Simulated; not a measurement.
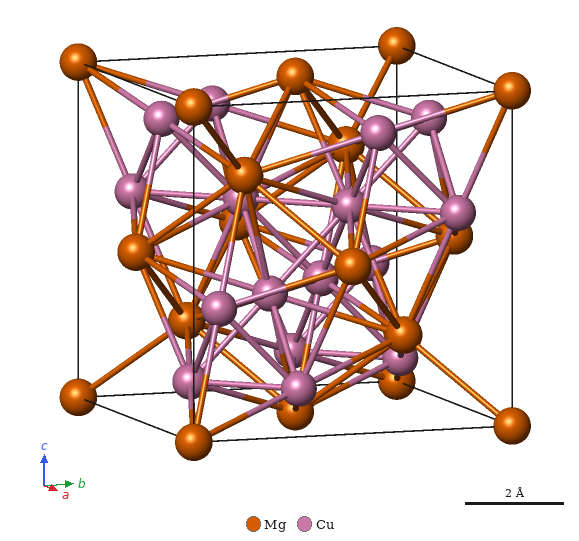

Drawn in the ball-and-stick manner and seen slightly off an axis. The frame is the conventional unit cell; atoms at its boundary are shown with their periodic copies. Cell: a = 6.96 Å, b = 6.96 Å, c = 6.96 Å, α = 90.00°, β = 90.00°, γ = 90.00°.

The structure comes from a structure as deposited in the Crystallography Open Database. Earlier steps of the study may have refined or changed the cell and positions. It went into a calculation with the program.

Question: Caption:

Answer: The stoichiometry is MgCu$_{2}$. It is face-centred cubic, space group Fd-3m (No. 227). This arrangement goes by the name cubic Laves phase (C15, MgCu₂ type). One cell contains 8 Mg, 16 Cu, 24 atoms in all. The coordination shell of Mg holds twelve Cu and four Mg (about 2.9 Å to Cu, 3.0 Å to Mg). Cu bonds to six Mg and six Cu (about 2.9 Å to Mg, 2.5 Å to Cu). The bonds build a three-dimensional framework.

Run with DFT r2SCAN, scalar-relativistic, plane waves, PAW and these settings: an energy cutoff of 500 eV, k-points about 0.16 Å⁻¹ apart, Gaussian smearing of 0.1 eV, no spin polarisation.

Question: Classify it as metallic or gapped, with the value.

Answer: A metal: bands cross the Fermi level.

Question: What charge does Bader's analysis assign to each element?

Answer: Mg +1.56 e; Cu -0.78 e.

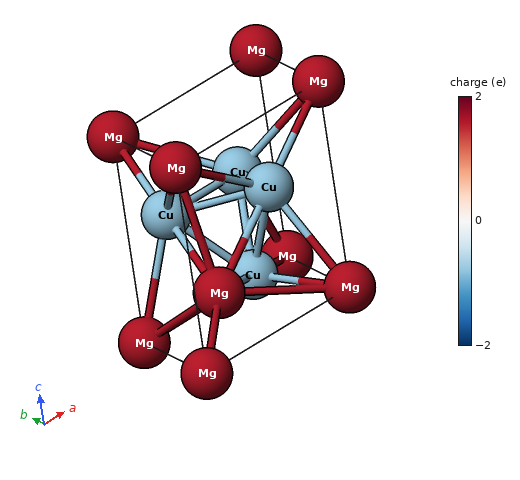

The atoms coloured by those charges. The run's cell of 6 atoms is drawn, so axes and origin can differ from the first picture.

Question: Are forces and stress small enough to call this relaxed?

Answer: Yes. All forces vanish to within 0.01 eV/Å. The pressure is 0.0 GPa, close to zero.

Time and hardware: the r2SCAN single point behind this (6 atoms in its input) took 2.2 min of wall time on one thread of Arm Neoverse V2. Command: `dft run input.yaml --threads 1 --pin off --max-ram 2560MiB --backend cpu --events-out ev --progress --plain --runs-dir out`. The host was shared, so the time is rough. The program was a development build.
